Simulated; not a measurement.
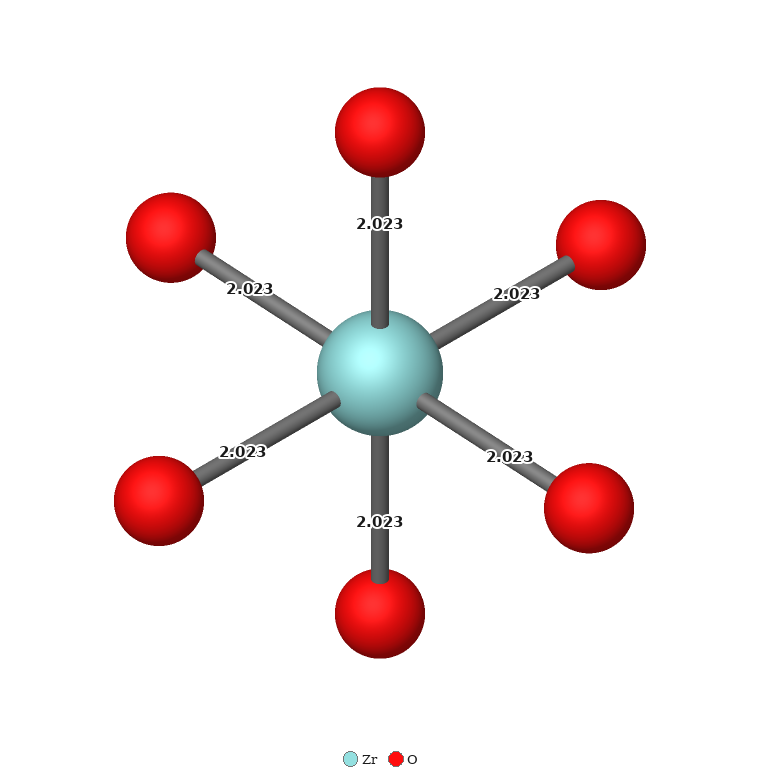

The surroundings of site Zr1 (at 0.500, 0.500, 0.500) in BaZrO3 (Pm-3m, No. 221), with bond lengths in Å.

The cell is taken from coordinates from a relaxation at a target pressure of 20 GPa with DFT PBEsol, scalar-relativistic, plane waves, PAW.

```yaml
crystal:
  lattice:
    - [4.04527, 0.00000, 0.00000]
    - [0.00000, 4.04527, 0.00000]
    - [0.00000, 0.00000, 4.04527]
  atoms:
    - { symbol: Ba, position: [0.00000, 0.00000, 0.00000] }
    - { symbol: Zr, position: [0.50000, 0.50000, 0.50000] }
    - { symbol: O, position: [0.50000, 0.00000, 0.50000] }
    - { symbol: O, position: [0.50000, 0.50000, 0.00000] }
    - { symbol: O, position: [0.00000, 0.50000, 0.50000] }
```

Bond valence s = exp((R0 − d)/b), R0 fitted to published crystal structures with b = 0.37 Å; R0 in Å: Zr4+–O 1.933.

Calculate the bond-valence sum of Zr1 from the bonds drawn.

6 × 0.784 = 4.70 v.u., against a formal valence of 4: overbonded (bonds short for this ion) by 0.70.

Further R0 (Å): Ba2+–O 2.279.

And over the whole structure?

```csv
site,"x, y, z",formal valence,bond-valence sum,difference
Ba1,"0.000, 0.000, 0.000",+2,2.51,0.51
Zr1,"0.500, 0.500, 0.500",+4,4.73,0.73
O1,"0.500, 0.000, 0.500",−2,2.41,0.41
```

These sums include all anions within 5 Å. The global instability index (root mean square of the differences over all atoms) is 0.51 v.u.: above 0.2, which by the usual rule of thumb marks a strained structure, or a parameter that doesn't suit the bond.

The run behind this (5 atoms in its input) needed 10 s on one thread of AMD EPYC 7R43 (Zen 3), with a peak memory of 0.43 GiB. Launch command: `dft run input.yaml --threads 1 --pin off --max-ram 2560MiB --backend cpu --events-out ev --progress --plain --runs-dir out`. The host was shared, so the time is rough. The program was a development build.
